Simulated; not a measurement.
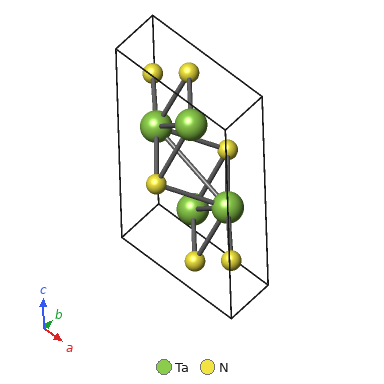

System: Ta₄N₅, space group I4/m (No. 87). The picture shows the cell.

Input of the run:
```
crystal:
  lattice:
    - [-3.4125865017, 3.4125865017, 2.1281065096]
    - [3.4125865017, -3.4125865017, 2.1281065096]
    - [3.4125865017, 3.4125865017, -2.1281065096]
  atoms:
    - { symbol: Ta, position: [0.7845897455, 0.6048378001, 0.3894275457] }
    - { symbol: Ta, position: [0.3951621999, 0.7845897455, 0.1797519454] }
    - { symbol: Ta, position: [0.6048378001, 0.2154102545, 0.8202480546] }
    - { symbol: Ta, position: [0.2154102545, 0.3951621999, 0.6105724543] }
    - { symbol: "N", position: [0.5, 0.5, 0.0] }
    - { symbol: "N", position: [0.9080820589, 0.3061156909, 0.2141977498] }
    - { symbol: "N", position: [0.6938843091, 0.9080820589, 0.601966368] }
    - { symbol: "N", position: [0.3061156909, 0.0919179411, 0.398033632] }
    - { symbol: "N", position: [0.0919179411, 0.6938843091, 0.7858022502] }
basis:
  ecutwfc: 420
kpoints:
  mp_grid: { grid: [10, 10, 10] }
hamiltonian:
  xc: pbesol
scf:
  occupations: { method: fermi_dirac, width: 0.15 }
output:
  forces: true
  stress: true
  eigenvalues: true
elastic:
  mode: clamped_ion
  amplitude: 0.005
  stencil: two_point
```

Run as:
```bash
dft run input.yaml --threads 4 --pin off --max-ram 12288MiB --backend cpu --events-out ev --progress --plain --runs-dir out
```

How it was computed, with an electronic-structure code: elastic stress-strain coefficients at zero temperature from small strains of the given cell, Voigt order xx yy zz yz xz xy, Cartesian axes of the cell vectors; plane waves with PAW datasets, Γ-centred k mesh. Level: PBEsol, no spin polarisation.

- wave cutoff: 420 eV
- k mesh: 10×10×10
- occupations: Fermi–Dirac
- smearing width: 0.15 eV
- ions: clamped
- strain amplitude: 0.005

What does the calculation give for the Young's modulus as a function of direction in the xy, xz and yz planes?

Over all directions E runs from 373 to 761 GPa, a ratio of 2.0. E is 579 GPa along x, 579 GPa along y and 761 GPa along z, and 398 GPa along the body diagonal x + y + z. The Hill averages are K = 337 GPa and G = 201 GPa with the ions clamped, Poisson's ratio 0.25; K/G = 1.68.

Stiffness matrix C (GPa), Voigt order:
```tsv
	xx	yy	zz	yz	xz	xy
xx	701.3	186.8	116.6	0.0	0.0	-90.7
yy	186.8	701.3	116.6	0.0	0.0	90.7
zz	116.6	116.6	791.3	0.0	0.0	0.0
yz	0.0	0.0	0.0	141.5	0.0	0.0
xz	0.0	0.0	0.0	0.0	141.5	0.0
xy	-90.7	90.7	0.0	0.0	0.0	214.0
```

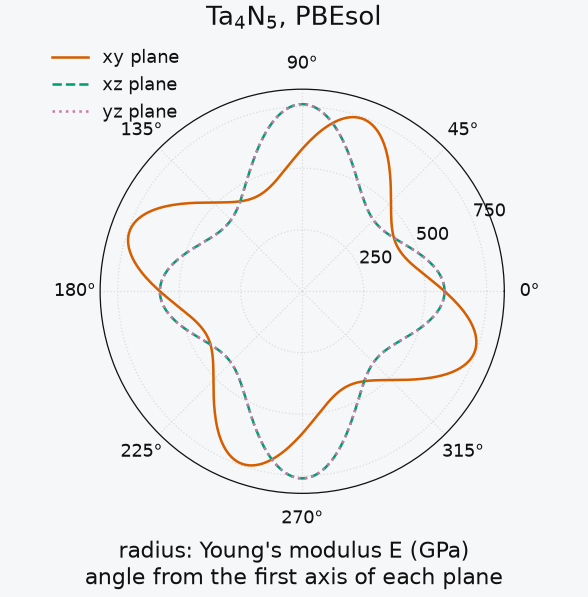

Limits of the calculation: metal sensitive to the k mesh; no spin polarisation, a magnetic state may lie lower.

Time and hardware: the PBEsol elastic-constant run behind this (9 atoms in its input) took 7.4 min of wall time on 4 threads of Intel Xeon at 2.5 GHz (Skylake/Cascade Lake), with a peak memory of 2 GiB. The host was shared, so the time is rough. The program was a development build.
